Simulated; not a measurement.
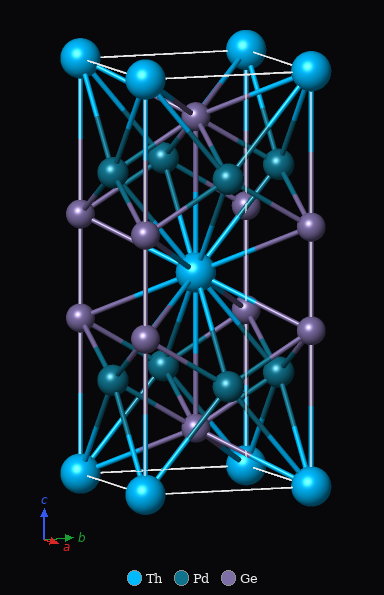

We look at a ball-and-stick model of the crystal slightly off an axis. Thin lines show the conventional unit cell, with boundary atoms drawn in all their periodic places.

The composition is ThGe₂Pd₂.

Q: Which known structure type is this?

A: ThCr₂Si₂ type.

Q: What are the neighbours of Th?

A: Each Th has ten Ge and eight Pd.

Q: What kind of network do the bonds form?

A: The bonds build a three-dimensional framework.

Provenance: a structure as deposited in the Crystallography Open Database, scaled to 102.4 % of the listed volume; not relaxed. It went into a calculation with the program.

At this level of theory the cell isn't at rest (force components up to 0.6 eV/Å), so its distances can differ from those at equilibrium, the more so the softer the solid.

Timing: the run behind this (5 atoms in its input) took 58 s (wall time) on one thread (processor not recorded). The program was a development build.
